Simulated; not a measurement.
# Single-point calculation of C10F (part 2 of 3)

C10F (slab, 11 atoms in the cell); DFT PBE, scalar-relativistic, plane waves, PAW, PAW set soft_1, spin-polarised; cutoff 420 eV, 7×3×1 k-mesh, Gaussian smearing of 0.1 eV, collinear spins. The structure derives from a Materials Project entry.

Geometry of the input (Å; fractional positions):
```
4.2718  0.0000  0.0000
-2.1359  8.6111  0.0000
0.0000  0.0000  21.7788
C  0.1564  0.9795  0.1837
C  0.8231  0.9795  0.1837
C  0.6462  0.9590  0.2397
C  0.3128  0.9590  0.2397
C  0.1338  0.9384  0.2957
C  0.8046  0.9384  0.2957
C  0.6222  0.9177  0.3519
C  0.2954  0.9177  0.3519
C  0.0947  0.8988  0.4031
C  0.8041  0.8988  0.4031
F  0.0947  0.8988  0.4715
```

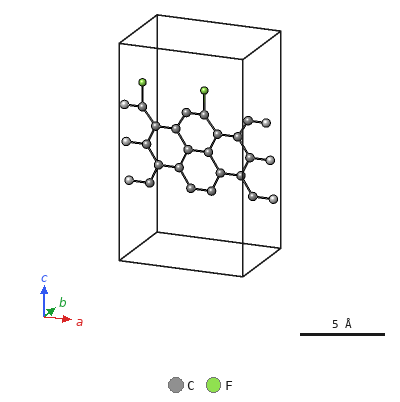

Fig. 1: The structure as given in the input (ball-and-stick view of the 2 repeat of the cell, with the vacuum cut short, seen slightly off an axis; neighbours outside the cell are drawn fainter). An atom can appear more than once, as a periodic image.

Log, continued
```
SCF iter   1: F=—  HF=-3312.239778 eV  |F-HF|=—  |Δ(HF+E_count)|=         —  Δρ=2.53e-2 (↑2.53e-2 ↓2.50e-2)  dr2=1.57e1  dr2_m=7.93e-1  M=0.714 μB ∫|m|=0.817 μB  β_m=0.30  ethr=3.10e-3  p=0.000 e·Å  D=1.08e-7 V/Å  ΔV_dip=-0.00 eV  dr2_dipole=9.63e-2  V_vac-E_F(+/−)=8.48/8.48 eV  ⟨swp⟩=8.0  Hψ=4293  notcnv=0  defer=30
efield: sawtooth ramp at fractional position 0.8076 (placed from the atoms, in the widest stretch of the axis that holds none; the zero of the levels goes with the place), width 0.0400; the density the first Hamiltonian is built on has a dipole p = 0.000 e·Å; the dipole correction subtracts the counter field D = 1.08e-7 V/Å, which shifts the + side's vacuum level by -0.00 eV against the − side's; the planar-averaged density in the ramp window peaks in size at 2.1e-7 e/Å³
preconditioner: auto → LDOS  [metal: Δε(μ)=0.088 eV  Ē_g=13.446 eV  σ=0.100 eV  W_gap=0.47  n_scr=66 (ndim 8)  ℏωp=8.6 eV  f_vac=0.783  D(μ)=3.94/eV (n_scr^D=16)]
spin=Collinear: LDOS preconditioning applied to the charge; magnetization (m = ρ↑ − ρ↓) channel mixes plain (no charge-response kernel on spin).
SCF iter   2: F=—  HF=-3308.636399 eV  |F-HF|=—  |Δ(HF+E_count)|=    3.60e0  Δρ=1.72e-2 (↑1.72e-2 ↓1.63e-2)  dr2=6.09e0  dr2_m=5.00e-1  M=0.744 μB ∫|m|=0.959 μB  β_m=0.30  ethr=3.10e-3  p=-0.096 e·Å  D=-2.18e-2 V/Å  ΔV_dip=0.47 eV  dr2_dipole=9.52e-6  V_vac-E_F(+/−)=7.79/7.31 eV  ⟨swp⟩=2.0  Hψ=1562  notcnv=0  defer=132  κ⁻¹=1.0e0(r=1)
SCF iter   3: F=—  HF=-3306.579607 eV  |F-HF|=—  |Δ(HF+E_count)|=    2.06e0  Δρ=8.73e-3 (↑8.73e-3 ↓7.15e-3)  dr2=7.13e-1  dr2_m=3.24e-1  M=0.798 μB ∫|m|=1.068 μB  β_m=0.30  ethr=3.10e-3  p=-0.173 e·Å  D=-3.91e-2 V/Å  ΔV_dip=0.85 eV  dr2_dipole=9.20e-2  V_vac-E_F(+/−)=6.89/6.04 eV  ⟨swp⟩=3.0  Hψ=1401  notcnv=0  defer=134  κ⁻¹=9.5e-3(r=2)
SCF iter   4: F=—  HF=-3306.604174 eV  |F-HF|=—  |Δ(HF+E_count)|=   2.46e-2  Δρ=5.68e-3 (↑5.68e-3 ↓5.44e-3)  dr2=1.10e-1  dr2_m=2.11e-1  M=0.788 μB ∫|m|=1.137 μB  β_m=0.30  ethr=1.52e-3  p=-0.046 e·Å  D=-1.04e-2 V/Å  ΔV_dip=0.23 eV  dr2_dipole=2.39e-2  V_vac-E_F(+/−)=6.27/6.04 eV  ⟨swp⟩=3.4  Hψ=1456  notcnv=0  defer=133  κ⁻¹=1.6e-3(r=3)
SCF iter   5: F=—  HF=-3306.682821 eV  |F-HF|=—  |Δ(HF+E_count)|=   7.86e-2  Δρ=4.47e-3 (↑4.17e-3 ↓4.47e-3)  dr2=3.97e-2  dr2_m=1.31e-1  M=0.769 μB ∫|m|=1.190 μB  β_m=0.30  ethr=2.34e-4  p=0.015 e·Å  D=3.38e-3 V/Å  ΔV_dip=-0.07 eV  dr2_dipole=6.36e-3  V_vac-E_F(+/−)=6.00/6.07 eV  ⟨swp⟩=2.4  Hψ=847  notcnv=0  defer=131  κ⁻¹=7.7e-4(r=4)
SCF iter   6: F=—  HF=-3306.744198 eV  |F-HF|=—  |Δ(HF+E_count)|=   6.14e-2  Δρ=3.51e-3 (↑3.20e-3 ↓3.51e-3)  dr2=7.45e-3  dr2_m=8.14e-2  M=0.748 μB ∫|m|=1.229 μB  β_m=0.30  ethr=8.45e-5  p=0.056 e·Å  D=1.25e-2 V/Å  ΔV_dip=-0.27 eV  dr2_dipole=3.40e-4  V_vac-E_F(+/−)=5.80/6.08 eV  ⟨swp⟩=2.8  Hψ=1220  notcnv=0  defer=129  κ⁻¹=9.0e-5(r=5)
SCF iter   7: F=—  HF=-3306.778319 eV  |F-HF|=—  |Δ(HF+E_count)|=   3.41e-2  Δρ=2.80e-3 (↑2.46e-3 ↓2.80e-3)  dr2=4.28e-3  dr2_m=5.03e-2  M=0.734 μB ∫|m|=1.263 μB  β_m=1.20  ethr=1.59e-5  p=0.054 e·Å  D=1.22e-2 V/Å  ΔV_dip=-0.26 eV  dr2_dipole=3.55e-4  V_vac-E_F(+/−)=5.79/6.05 eV  ⟨swp⟩=2.8  Hψ=1406  notcnv=0  defer=129
Mixer restart at iter 7: flushing history
spin-set hold released at iteration 7 (site moments contracting): the magnetisation degrees of freedom join the quasi-Newton model from the next iteration; the mixer history was flushed
SCF iter   8: F=—  HF=-3306.826101 eV  |F-HF|=—  |Δ(HF+E_count)|=   4.78e-2  Δρ=7.42e-4 (↑3.99e-4 ↓7.42e-4)  dr2=9.80e-3  dr2_m=1.26e-3  M=0.716 μB ∫|m|=1.349 μB  β_m=0.32  ethr=9.10e-6  p=0.053 e·Å  D=1.20e-2 V/Å  ΔV_dip=-0.26 eV  dr2_dipole=8.20e-4  V_vac-E_F(+/−)=5.77/6.04 eV  ⟨swp⟩=3.3  Hψ=1452  notcnv=0  defer=129
density mixer auto → msr1: a metal under ldos (density of states about μ 0.38 of a free-electron gas's, 66 screened modes)
SCF iter   9: F=—  HF=-3306.828999 eV  |F-HF|=—  |Δ(HF+E_count)|=   2.90e-3  Δρ=5.02e-4 (↑3.59e-4 ↓5.02e-4)  dr2=2.89e-3  dr2_m=9.28e-4  M=0.715 μB ∫|m|=1.354 μB  β_m=0.58  ethr=9.10e-6  p=0.057 e·Å  D=1.29e-2 V/Å  ΔV_dip=-0.28 eV  dr2_dipole=3.34e-4  V_vac-E_F(+/−)=5.75/6.03 eV  ⟨swp⟩=2.2  Hψ=1035  notcnv=0  defer=129
SCF iter  10: F=—  HF=-3306.833634 eV  |F-HF|=—  |Δ(HF+E_count)|=   4.64e-3  Δρ=2.80e-4 (↑2.65e-4 ↓2.80e-4)  dr2=7.93e-4  dr2_m=3.51e-4  M=0.715 μB ∫|m|=1.369 μB  β_m=0.59  ethr=6.15e-6  p=0.064 e·Å  D=1.45e-2 V/Å  ΔV_dip=-0.32 eV  dr2_dipole=3.15e-6  V_vac-E_F(+/−)=5.70/6.02 eV  ⟨swp⟩=2.1  Hψ=1121  notcnv=0  defer=129
SCF iter  11: F=—  HF=-3306.834264 eV  |F-HF|=—  |Δ(HF+E_count)|=   6.29e-4  Δρ=2.44e-4 (↑2.44e-4 ↓1.78e-4)  dr2=1.14e-4  dr2_m=3.07e-4  M=0.715 μB ∫|m|=1.376 μB  β_m=0.80  ethr=1.69e-6  p=0.065 e·Å  D=1.46e-2 V/Å  ΔV_dip=-0.32 eV  dr2_dipole=6.57e-7  V_vac-E_F(+/−)=5.70/6.01 eV  ⟨swp⟩=2.0  Hψ=1233  notcnv=0  defer=129
SCF iter  12: F=—  HF=-3306.834940 eV  |F-HF|=—  |Δ(HF+E_count)|=   6.76e-4  Δρ=2.35e-4 (↑2.35e-4 ↓1.78e-4)  dr2=8.24e-5  dr2_m=3.03e-4  M=0.715 μB ∫|m|=1.381 μB  β_m=0.90  ethr=2.42e-7  p=0.065 e·Å  D=1.47e-2 V/Å  ΔV_dip=-0.32 eV  dr2_dipole=9.03e-8  V_vac-E_F(+/−)=5.69/6.01 eV  ⟨swp⟩=2.5  Hψ=1176  notcnv=0  defer=129
SCF iter  13: F=—  HF=-3306.835566 eV  |F-HF|=—  |Δ(HF+E_count)|=   6.26e-4  Δρ=2.44e-4 (↑2.44e-4 ↓1.75e-4)  dr2=6.29e-5  dr2_m=3.20e-4  M=0.715 μB ∫|m|=1.388 μB  β_m=0.55  ethr=1.75e-7  p=0.065 e·Å  D=1.47e-2 V/Å  ΔV_dip=-0.32 eV  dr2_dipole=1.94e-9  V_vac-E_F(+/−)=5.68/6.00 eV  ⟨swp⟩=3.0  Hψ=1256  notcnv=0  defer=129
SCF iter  14: F=-3306.837255 eV  HF=-3306.836906 eV  |F-HF|=3.49e-4  |Δ(HF+E_count)|=   1.34e-3  Δρ=2.24e-4 (↑2.24e-4 ↓2.02e-4)  dr2=2.97e-5  dr2_m=3.28e-4  M=0.715 μB ∫|m|=1.412 μB  β_m=0.79  ethr=1.34e-7  p=0.065 e·Å  D=1.47e-2 V/Å  ΔV_dip=-0.32 eV  dr2_dipole=6.16e-8  V_vac-E_F(+/−)=5.67/5.99 eV  ⟨swp⟩=3.0  Hψ=1446  notcnv=0  defer=129
SCF iter  15: F=-3306.838041 eV  HF=-3306.837748 eV  |F-HF|=2.93e-4  |Δ(HF+E_count)|=   8.42e-4  Δρ=2.64e-4 (↑2.64e-4 ↓1.69e-4)  dr2=1.23e-4  dr2_m=3.41e-4  M=0.715 μB ∫|m|=1.439 μB  β_m=0.38  ethr=6.31e-8  p=0.065 e·Å  D=1.47e-2 V/Å  ΔV_dip=-0.32 eV  dr2_dipole=2.93e-7  V_vac-E_F(+/−)=5.67/5.99 eV  ⟨swp⟩=3.1  Hψ=1519  notcnv=0  defer=129
SCF iter  16: F=-3306.839672 eV  HF=-3306.839367 eV  |F-HF|=3.05e-4  |Δ(HF+E_count)|=   1.62e-3  Δρ=2.32e-4 (↑2.32e-4 ↓1.77e-4)  dr2=5.09e-5  dr2_m=3.04e-4  M=0.715 μB ∫|m|=1.498 μB  β_m=0.22  ethr=6.31e-8  p=0.065 e·Å  D=1.46e-2 V/Å  ΔV_dip=-0.32 eV  dr2_dipole=7.55e-8  V_vac-E_F(+/−)=5.65/5.97 eV  ⟨swp⟩=3.5  Hψ=1554  notcnv=0  defer=129
SCF iter  17: F=-3306.842041 eV  HF=-3306.841883 eV  |F-HF|=1.59e-4  |Δ(HF+E_count)|=   2.52e-3  Δρ=1.65e-4 (↑1.65e-4 ↓1.50e-4)  dr2=4.05e-5  dr2_m=1.75e-4  M=0.716 μB ∫|m|=1.607 μB  β_m=0.73  ethr=6.31e-8  p=0.064 e·Å  D=1.45e-2 V/Å  ΔV_dip=-0.32 eV  dr2_dipole=6.86e-6  V_vac-E_F(+/−)=5.62/5.94 eV  ⟨swp⟩=4.0  Hψ=1735  notcnv=0  defer=129
SCF iter  18: F=-3306.839394 eV  HF=-3306.843794 eV  |F-HF|=4.40e-3  |Δ(HF+E_count)|=   1.91e-3  Δρ=2.88e-4 (↑1.79e-4 ↓2.88e-4)  dr2=4.23e-3  dr2_m=1.47e-4  M=0.728 μB ∫|m|=1.831 μB  β_m=0.83  ethr=6.31e-8  p=0.061 e·Å  D=1.39e-2 V/Å  ΔV_dip=-0.30 eV  dr2_dipole=8.04e-4  V_vac-E_F(+/−)=5.55/5.85 eV  ⟨swp⟩=5.0  Hψ=2140  notcnv=0  defer=128  recentre
SCF iter  19: F=-3306.842628 eV  HF=-3306.843692 eV  |F-HF|=1.06e-3  |Δ(HF+E_count)|=   1.02e-4  Δρ=1.67e-4 (↑6.11e-5 ↓1.67e-4)  dr2=1.04e-3  dr2_m=5.51e-5  M=0.720 μB ∫|m|=1.741 μB  β_m=0.86  ethr=6.31e-8  p=0.064 e·Å  D=1.44e-2 V/Å  ΔV_dip=-0.31 eV  dr2_dipole=2.03e-4  V_vac-E_F(+/−)=5.58/5.89 eV  ⟨swp⟩=4.0  Hψ=1825  notcnv=0  defer=128
SCF iter  20: F=-3306.794553 eV  HF=-3306.844727 eV  |F-HF|=5.02e-2  |Δ(HF+E_count)|=   1.04e-3  Δρ=1.05e-3 (↑5.08e-4 ↓1.05e-3)  dr2=4.87e-2  dr2_m=1.73e-3  M=0.763 μB ∫|m|=1.960 μB  β_m=0.86  ethr=6.31e-8  p=0.065 e·Å  D=1.47e-2 V/Å  ΔV_dip=-0.32 eV  dr2_dipole=8.86e-3  V_vac-E_F(+/−)=5.49/5.81 eV  ⟨swp⟩=5.1  Hψ=2155  notcnv=0  defer=128  recentre
SCF iter  21: F=-3306.842887 eV  HF=-3306.843726 eV  |F-HF|=8.39e-4  |Δ(HF+E_count)|=   1.00e-3  Δρ=1.46e-4 (↑5.80e-5 ↓1.46e-4)  dr2=8.30e-4  dr2_m=3.11e-5  M=0.721 μB ∫|m|=1.766 μB  β_m=0.79  ethr=6.31e-8  p=0.061 e·Å  D=1.37e-2 V/Å  ΔV_dip=-0.30 eV  dr2_dipole=1.51e-4  V_vac-E_F(+/−)=5.58/5.87 eV  ⟨swp⟩=5.2  Hψ=2247  notcnv=0  defer=128
SCF iter  22: F=-3306.843004 eV  HF=-3306.843716 eV  |F-HF|=7.13e-4  |Δ(HF+E_count)|=   9.90e-6  Δρ=1.32e-4 (↑4.56e-5 ↓1.32e-4)  dr2=6.93e-4  dr2_m=2.58e-5  M=0.720 μB ∫|m|=1.765 μB  β_m=0.85  ethr=6.31e-8  p=0.060 e·Å  D=1.35e-2 V/Å  ΔV_dip=-0.29 eV  dr2_dipole=1.24e-4  V_vac-E_F(+/−)=5.58/5.87 eV  ⟨swp⟩=2.0  Hψ=1091  notcnv=0  defer=128
SCF iter  23: F=-3306.843315 eV  HF=-3306.843673 eV  |F-HF|=3.58e-4  |Δ(HF+E_count)|=   4.35e-5  Δρ=9.90e-5 (↑2.89e-5 ↓9.90e-5)  dr2=3.49e-4  dr2_m=1.52e-5  M=0.720 μB ∫|m|=1.762 μB  β_m=0.92  ethr=6.31e-8  p=0.059 e·Å  D=1.33e-2 V/Å  ΔV_dip=-0.29 eV  dr2_dipole=6.37e-5  V_vac-E_F(+/−)=5.58/5.87 eV  ⟨swp⟩=2.0  Hψ=909  notcnv=0  defer=128
SCF iter  24: F=-3306.843495 eV  HF=-3306.843656 eV  |F-HF|=1.61e-4  |Δ(HF+E_count)|=   1.68e-5  Δρ=6.72e-5 (↑2.03e-5 ↓6.72e-5)  dr2=1.59e-4  dr2_m=6.84e-6  M=0.720 μB ∫|m|=1.766 μB  β_m=0.96  ethr=6.31e-8  p=0.057 e·Å  D=1.29e-2 V/Å  ΔV_dip=-0.28 eV  dr2_dipole=2.77e-5  V_vac-E_F(+/−)=5.58/5.87 eV  ⟨swp⟩=2.0  Hψ=910  notcnv=0  defer=128
SCF iter  25: F=-3306.843620 eV  HF=-3306.843645 eV  |F-HF|=2.53e-5  |Δ(HF+E_count)|=   1.07e-5  Δρ=2.54e-5 (↑1.09e-5 ↓2.54e-5)  dr2=2.50e-5  dr2_m=1.03e-6  M=0.720 μB ∫|m|=1.772 μB  β_m=0.86  ethr=6.31e-8  p=0.055 e·Å  D=1.25e-2 V/Å  ΔV_dip=-0.27 eV  dr2_dipole=4.27e-6  V_vac-E_F(+/−)=5.59/5.86 eV  ⟨swp⟩=2.1  Hψ=1075  notcnv=0  defer=128
SCF iter  26: F=-3306.843638 eV  HF=-3306.843644 eV  |F-HF|=5.03e-6  |Δ(HF+E_count)|=   1.90e-6  Δρ=1.21e-5 (↑4.27e-6 ↓1.21e-5)  dr2=5.04e-6  dr2_m=2.28e-7  M=0.720 μB ∫|m|=1.773 μB  β_m=0.81  ethr=5.33e-8  p=0.055 e·Å  D=1.24e-2 V/Å  ΔV_dip=-0.27 eV  dr2_dipole=8.91e-7  V_vac-E_F(+/−)=5.59/5.86 eV  ⟨swp⟩=1.5  Hψ=659  notcnv=0  defer=128
SCF iter  27: F=-3306.843643 eV  HF=-3306.843643 eV  |F-HF|=5.08e-7  |Δ(HF+E_count)|=   4.27e-7  Δρ=4.00e-6 (↑2.05e-6 ↓4.00e-6)  dr2=5.47e-7  dr2_m=2.99e-8  M=0.719 μB ∫|m|=1.773 μB  β_m=0.76  ethr=1.07e-8  p=0.055 e·Å  D=1.23e-2 V/Å  ΔV_dip=-0.27 eV  dr2_dipole=9.15e-8  V_vac-E_F(+/−)=5.59/5.86 eV  ⟨swp⟩=2.0  Hψ=822  notcnv=0  defer=128
SCF iter  28: F=-3306.843643 eV  HF=-3306.843643 eV  |F-HF|=7.84e-9  |Δ(HF+E_count)|=   1.52e-9  Δρ=7.36e-7 (↑3.92e-7 ↓7.36e-7)  dr2=3.83e-9  dr2_m=1.63e-9  M=0.719 μB ∫|m|=1.773 μB  ethr=2.13e-10  p=0.054 e·Å  D=1.23e-2 V/Å  ΔV_dip=-0.27 eV  dr2_dipole=1.09e-11  V_vac-E_F(+/−)=5.59/5.86 eV  ⟨swp⟩=22.1  Hψ=6529  notcnv=0
SCF 1 converged in 28 iterations: F = -3306.843643 eV  dr2 = 3.83e-9
  greatest PAW one-centre occupation: 0.938 electrons in one spin orbital (limit 2), on the F atom at site 10 (counted from 0), in its partial waves of l = 0
```

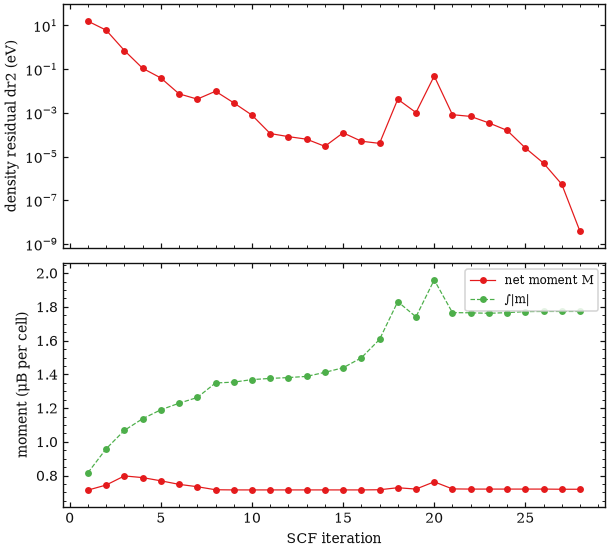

Fig. 2: Convergence of the self-consistent field: density residual dr2 and magnetic moment against the SCF iteration. The residual falls unevenly and jumps up by a factor of two or more 4 times on the way down. The net moment stays at 0.7 μB per cell.

Cost: a run of the PBE single point behind this (11 atoms in its input) needed 2.5 min (wall time) on one thread of Arm Neoverse V2, with a peak memory of 1 GiB. Command: `dft run input.yaml --threads 1 --pin off --max-ram 3072MiB --backend cpu --events-out ev --progress --plain --runs-dir out`. The host was shared, so the time is rough. The program was a development build.
